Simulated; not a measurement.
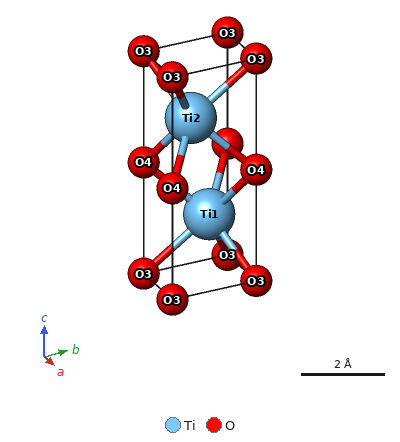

Fig. 1: The input geometry of run A (ball-and-stick view of the cell of the calculation, seen slightly off an axis; atoms are numbered from 1 in the order of the input). An atom can appear more than once, as a periodic image. Near neighbours in the periodic cell (some may lie outside the picture): Ti has 6 O at 2.16 Å and 6 Ti at 2.85 Å; O has 6 Ti at 2.16 Å.

## What a change does: geometry relaxation on TiO

System: TiO (4 atoms in the cell).
Method of run A: DFT r2SCAN, scalar-relativistic, plane waves, PAW, no spin polarisation.

The structure derives from a Materials Project entry. Text and figures count atoms from 1; the logs count them from 0 in places.

**Input, run A**
```yaml
crystal:
  lattice:
    - [2.8516080131, 0.0, 0.0]
    - [-1.4258040066, 2.469564981, 0.0]
    - [0.0, 0.0, 5.567503]
  atoms:
    - { symbol: Ti, position: [0.3333333333, 0.6666666667, 0.25] }
    - { symbol: Ti, position: [0.6666666667, 0.3333333333, 0.75] }
    - { symbol: O, position: [0.0, 0.0, 0.0] }
    - { symbol: O, position: [0.0, 0.0, 0.5] }
basis:
  ecutwfc: 500
kpoints:
  mp_grid: { grid: [18, 18, 8] }
hamiltonian:
  xc: r2scan
scf:
  occupations: { method: gaussian, width: 0.1 }
output:
  forces: true
  stress: true
  eigenvalues: true
relax:
  adjacent_minimum: "off"
  f_tol: 0.01
  max_steps: 60
  cell: { stress_tol: 0.05 }
```

Launched with:
```bash
dft run input.yaml --threads 1 --pin off --max-ram 2560MiB --backend cpu --events-out ev --progress --plain --runs-dir out
```

Hardware: 1 thread of Oxide Virtual Turin-like (Zen 5), 32 GiB of memory available, shared host.

**Output, shortened to warnings, some set-up lines, iterations and results (run A)**
```
Basis set: ecut = 500 eV, 1005 PW (Γ), exchange–correlation on 96×96×180 points (64 copies of the dense FFT grid, shifted against one another)
Symmetry: 24 space group operations
k-points: 185 of 2592
Initial density: superposition of atomic densities (neutral atoms: chi_scale 0, normalization atom), corrected by the library's trained network
[...]
SCF iter   1: F=—  HF=-6151.233279 eV  |F-HF|=—  |Δ(HF+E_count)|=         —  Δρ=2.38e-2  dr2=1.66e-1  dr2_τ=1.96e-1  ethr=1.77e-3  ⟨swp⟩=4.7  Hψ=17449  notcnv=0
SCF iter   2: F=—  HF=-6151.480099 eV  |F-HF|=—  |Δ(HF+E_count)|=   2.47e-1  Δρ=1.10e-2  dr2=2.08e-2  dr2_τ=3.20e-3  ethr=4.60e-4  ⟨swp⟩=2.0  Hψ=8164  notcnv=0
SCF iter   3: F=—  HF=-6151.487073 eV  |F-HF|=—  |Δ(HF+E_count)|=   6.97e-3  Δρ=4.60e-3  dr2=2.95e-3  dr2_τ=3.99e-4  ethr=5.77e-5  ⟨swp⟩=2.2  Hψ=5458  notcnv=0
SCF iter   4: F=—  HF=-6151.489526 eV  |F-HF|=—  |Δ(HF+E_count)|=   2.45e-3  Δρ=1.16e-3  dr2=4.03e-4  dr2_τ=3.72e-5  ethr=8.19e-6  ⟨swp⟩=2.0  Hψ=5580  notcnv=0
SCF iter   5: F=—  HF=-6151.489569 eV  |F-HF|=—  |Δ(HF+E_count)|=   4.30e-5  Δρ=2.81e-4  dr2=2.46e-5  dr2_τ=3.46e-6  ethr=1.12e-6  ⟨swp⟩=2.0  Hψ=5920  notcnv=0
[... 28 lines ...]
SCF iter   4: F=—  HF=-6151.504816 eV  |F-HF|=—  |Δ(HF+E_count)|=   1.41e-9  Δρ=1.31e-6  dr2=2.75e-10  dr2_τ=1.54e-10  ethr=4.90e-11  ⟨swp⟩=2.0  Hψ=5906  notcnv=0
SCF iter   5: F=—  HF=-6151.504816 eV  |F-HF|=—  |Δ(HF+E_count)|=  7.67e-10  Δρ=5.44e-7  dr2=7.09e-11  dr2_τ=9.48e-12  ethr=1.00e-12  ⟨swp⟩=4.1  Hψ=13122  notcnv=0
SCF iter   6: F=-6151.504816 eV  HF=-6151.504816 eV  |F-HF|=0.00e0  |Δ(HF+E_count)|=  6.91e-11  Δρ=8.80e-8  dr2=2.88e-12  dr2_τ=2.22e-13  ethr=1.00e-12  ⟨swp⟩=4.0  Hψ=13005  …
SCF 5 converged in 6 iterations: F = -6151.504816 eV  dr2 = 2.88e-12
relax step   5: F+E_penalty+E_count = -6151.50481569 eV  Δ(F+E_penalty+E_count) = +8.589e-4 eV  max|allowed force component| = 1.203e-16 eV/Å  Δτ_max = 0.0000 Å  P = +0.004 …
basis re-selected at this cell: Δ(F+E_penalty+E_count) = +8.589e-4 eV, ΔP = +0.005 GPa vs the last step (what re-selecting the basis moved, of the pressure what is left beyond the Pulay correction that the steps carried, after the strain that the cell walked since its last selection, with what the …
SCF converged after 6 iterations
Free energy (F): -6151.504816 eV
Harris-Foulkes:  -6151.504816 eV  (|F-HF|=0.00e0)
Internal energy: -6151.503250 eV  (E = F + TS)
E sigma→0 (E₀):  -6151.504033 eV
Entropy (-TS):   -0.001566 eV (-0.392 meV/atom)
Fermi energy:    17.338873 eV
--- Per-component energies (eV) ---
  E_band       = -223.235600
  E_kinetic    = 908.082834
  E_local      = -1779.500826  (includes V_loc(G=0)·N_el)
  E_nonlocal   = 110.728376
  E_hartree    = 712.024729
  E_xc         = -336.750263
  E_vxc        = -481.984483  (∫ρ·V_xc dr)
  E_paw        = -2434.957847  (= ΣΔE_a)
  E_vpaw       = -436.079529  (= ΣTr[D̂ρ^β])
  E_aug_tail   = 0.002352  (compensation charges beyond the density's cutoff)
  E_vtau       = 31.466218  (kinetic-family band-sum trace: ∫τ·v_τ [+ j·A + Jᵃ·Aᵃ] dr)
  E_ewald      = -3330.561808
  E_core_change = -0.570796  (= ΣΔE_core)
  E_smearing   = -0.001566  (= −TS)
  E_closure    = -0.000000  (closes the sum)
  Σ components = -6151.504816   (vs F -6151.504816, Δ=0.00e0)
--- Forces (eV/Å), atoms counted from 1 ---
  atom   1  Ti    -0.00000000    -0.00000000     0.00000000
  atom   2  Ti     0.00000000     0.00000000     0.00000000
  atom   3  O     -0.00000000     0.00000000     0.00000000
  atom   4  O      0.00000000     0.00000000     0.00000000
  max |Σ_I F_I| component: 1.85e-17 eV/Å
--- Stress (GPa, compression-positive) ---
        0.001945       0.000000       0.000000
        0.000000       0.001945       0.000000
        0.000000       0.000000       0.008957
  P = ⅓ Tr σ = 0.0043 GPa (0.043 kbar)
--- Relaxed structure (4 steps of the walk, 4 accepted, 1 SCFs on fresh bases) ---
  F+E_penalty+E_count = -6151.50481569 eV   max|allowed force component| = 1.203e-16 eV/Å   (the final SCF, on the basis selected at the relaxed cell)
  cell:  # Å, volume = 38.3334 Å³
    - [2.826332690452362, 2.8611597248053565e-11, 0.0]
    - [-1.4131663452509593, 2.4476759094638596, 0.0]
    - [0.0, 0.0, 5.541147671921964]
  atoms:
[...]
```

Run B used a changed input.

**The two runs side by side**

| quantity | run A | run B |
| --- | --- | --- |
| outcome | converged | converged |
| free energy per atom (eV) | −1537.8762 | −1537.4118 |
| gap on the mesh (eV) | 0.00 | 0.00 |
| pressure (GPa) | 0.00 | 0.00 |
| volume per atom (Å³) | 9.58 | 9.51 |
| largest force (eV/Å) | 0.000 | 0.000 |
| SCF iterations | 28 | 30 |
| irreducible k-points | 185 | 185 |
| wall time (shared host) | 75 s | 93 s |

What was changed in the input?

The change (lines with − go, lines with + come):
```diff
+  dispersion: rvv10
```

The total energies belong to different models, so their difference says nothing on which is more stable or more accurate. The volume per atom goes from 9.58 to 9.51 Å³. The SCF takes 30 iterations over all geometry steps against 28.

**Output, shortened to warnings, some set-up lines, iterations and results (run B)**
```
Basis set: ecut = 500 eV, 1005 PW (Γ), exchange–correlation on 96×96×192 points (64 copies of the dense FFT grid, shifted against one another)
Symmetry: 24 space group operations
k-points: 185 of 2592
Initial density: superposition of atomic densities (neutral atoms: chi_scale 0, normalization atom), corrected by the library's trained network
[...]
SCF iter   1: F=—  HF=-6149.369637 eV  |F-HF|=—  |Δ(HF+E_count)|=         —  Δρ=2.36e-2  dr2=1.61e-1  dr2_τ=1.89e-1  ethr=1.77e-3  ⟨swp⟩=4.7  Hψ=17452  notcnv=0
SCF iter   2: F=—  HF=-6149.612678 eV  |F-HF|=—  |Δ(HF+E_count)|=   2.43e-1  Δρ=1.10e-2  dr2=2.12e-2  dr2_τ=2.88e-3  ethr=4.46e-4  ⟨swp⟩=2.1  Hψ=8249  notcnv=0
SCF iter   3: F=—  HF=-6149.618673 eV  |F-HF|=—  |Δ(HF+E_count)|=   5.99e-3  Δρ=4.42e-3  dr2=2.78e-3  dr2_τ=3.71e-4  ethr=5.89e-5  ⟨swp⟩=2.3  Hψ=5678  notcnv=0
SCF iter   4: F=—  HF=-6149.620820 eV  |F-HF|=—  |Δ(HF+E_count)|=   2.15e-3  Δρ=1.29e-3  dr2=4.91e-4  dr2_τ=5.25e-5  ethr=7.72e-6  ⟨swp⟩=2.0  Hψ=5588  notcnv=0
SCF iter   5: F=—  HF=-6149.620816 eV  |F-HF|=—  |Δ(HF+E_count)|=   3.88e-6  Δρ=2.97e-4  dr2=2.59e-5  dr2_τ=2.21e-6  ethr=1.36e-6  ⟨swp⟩=2.0  Hψ=5890  notcnv=0
[... 30 lines ...]
SCF iter   4: F=—  HF=-6149.647345 eV  |F-HF|=—  |Δ(HF+E_count)|=   4.44e-8  Δρ=2.76e-6  dr2=2.28e-9  dr2_τ=6.14e-10  ethr=1.42e-10  ⟨swp⟩=2.1  Hψ=5588  notcnv=0
SCF iter   5: F=—  HF=-6149.647345 eV  |F-HF|=—  |Δ(HF+E_count)|=   2.44e-9  Δρ=1.08e-6  dr2=5.22e-10  dr2_τ=4.39e-11  ethr=6.33e-12  ⟨swp⟩=2.0  Hψ=4514  notcnv=0
SCF iter   6: F=-6149.647345 eV  HF=-6149.647345 eV  |F-HF|=9.09e-12  |Δ(HF+E_count)|=  4.18e-11  Δρ=2.25e-7  dr2=1.76e-11  dr2_τ=1.73e-12  ethr=1.00e-12  ⟨swp⟩=2.8  Hψ=14845 …
SCF 5 converged in 6 iterations: F = -6149.647345 eV  dr2 = 1.76e-11
relax step   5: F+E_penalty+E_count = -6149.64734547 eV  Δ(F+E_penalty+E_count) = +1.135e-3 eV  max|allowed force component| = 5.089e-17 eV/Å  Δτ_max = 0.0000 Å  P = +0.002 …
basis re-selected at this cell: Δ(F+E_penalty+E_count) = +1.135e-3 eV, ΔP = +0.008 GPa vs the last step (what re-selecting the basis moved, of the pressure what is left beyond the Pulay correction that the steps carried, after the strain that the cell walked since its last selection, with what the …
SCF converged after 6 iterations
Free energy (F): -6149.647345 eV
Harris-Foulkes:  -6149.647345 eV  (|F-HF|=9.09e-12)
Internal energy: -6149.645747 eV  (E = F + TS)
E sigma→0 (E₀):  -6149.646546 eV
Entropy (-TS):   -0.001599 eV (-0.400 meV/atom)
Fermi energy:    17.475066 eV
--- Per-component energies (eV) ---
  E_band       = -218.838580
  E_kinetic    = 908.490054
  E_local      = -1767.436089  (includes V_loc(G=0)·N_el)
  E_nonlocal   = 110.520884
  E_hartree    = 707.886834
  E_xc         = -335.078018
  E_vxc        = -481.635897  (∫ρ·V_xc dr)
  E_paw        = -2434.887648  (= ΣΔE_a)
  E_vpaw       = -436.008699  (= ΣTr[D̂ρ^β])
  E_aug_tail   = 0.001653  (compensation charges beyond the density's cutoff)
  E_vtau       = 31.455847  (kinetic-family band-sum trace: ∫τ·v_τ [+ j·A + Jᵃ·Aᵃ] dr)
  E_ewald      = -3338.572620
  E_core_change = -0.570796  (= ΣΔE_core)
  E_smearing   = -0.001599  (= −TS)
  E_closure    = 0.000000  (closes the sum)
  Σ components = -6149.647345   (vs F -6149.647345, Δ=0.00e0)
--- Forces (eV/Å), atoms counted from 1 ---
  atom   1  Ti     0.00000000    -0.00000000     0.00000000
  atom   2  Ti    -0.00000000     0.00000000     0.00000000
  atom   3  O      0.00000000     0.00000000     0.00000000
  atom   4  O      0.00000000    -0.00000000     0.00000000
  max |Σ_I F_I| component: 1.85e-17 eV/Å
--- Stress (GPa, compression-positive) ---
        0.000371      -0.000000       0.000000
        0.000000       0.000371       0.000000
        0.000000       0.000000       0.005387
  P = ⅓ Tr σ = 0.0020 GPa (0.020 kbar)
--- Relaxed structure (4 steps of the walk, 4 accepted, 1 SCFs on fresh bases) ---
  F+E_penalty+E_count = -6149.64734547 eV   max|allowed force component| = 5.089e-17 eV/Å   (the final SCF, on the basis selected at the relaxed cell)
  cell:  # Å, volume = 38.0580 Å³
    - [2.819602853046416, 2.8543468709043044e-11, 0.0]
    - [-1.4098014265479273, 2.4418476993070057, 0.0]
    - [0.0, 0.0, 5.52763430915411]
  atoms:
[...]
```
